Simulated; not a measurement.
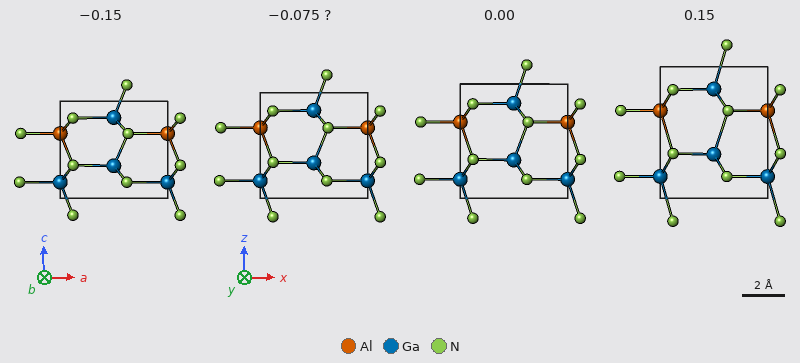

A scan of solid AlGa$_{3}$N$_{4}$ (Pm): the cell is strained along z alone, with the atoms kept at their fractional coordinates. x, y and z are the Cartesian axes of the input. The picture is a ball-and-stick view of the cell of the calculation, seen along the b axis.

Computed with DFT r2SCAN, scalar-relativistic, plane waves, PAW. Set-up: plane-wave cutoff 500 eV; k-point mesh 6 × 8 × 4; occupations gaussian; smearing width 0.05 eV; no spin polarisation. Energies (free energies at the smearing named) are counted from the relaxed crystal.

```tsv
strain	E − E(ref) (meV/atom)
−0.1500	500
−0.1125	254
−0.0750	?
−0.0375	23
0.0000	0
0.0375	19
0.0750	71
0.1125	147
0.1312	192
0.1500	240
```

Fill in the missing row.

A straight line between the two neighbours gives 138 meV/atom. A cubic through the four nearest rows (−0.1500, −0.1125, −0.0375, 0.0000) gives, with Lagrange weights, (−0.1667)(500) + (0.6667)(254) + (0.6667)(23) + (−0.1667)(0) = 101 meV/atom. The calculation gives 103 meV/atom, so the cubic is 2 meV/atom too low and the straight line 35 meV/atom too high, as the curve bends upwards here.

The whole profile:

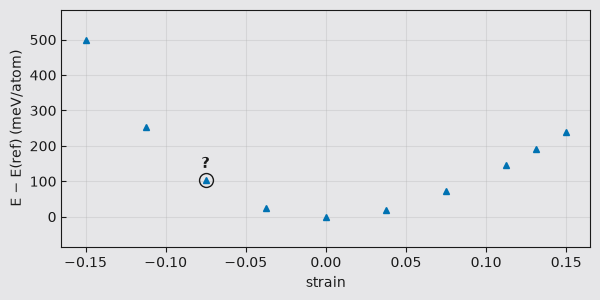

Timing: 10 of the runs behind this (r2SCAN single point; inputs of 8 atoms) took 6.6 to 28 s of wall time each (median 19 s), on 2 threads of AMD EPYC 9R45 (Zen 5) or virtual AMD Turin (Zen 5). Launch command: `dft run input.yaml --threads 2 --pin off --max-ram 5120MiB --backend cpu --events-out ev --progress --plain --runs-dir out`. The hosts were shared, so the times are rough. The program was a development build.
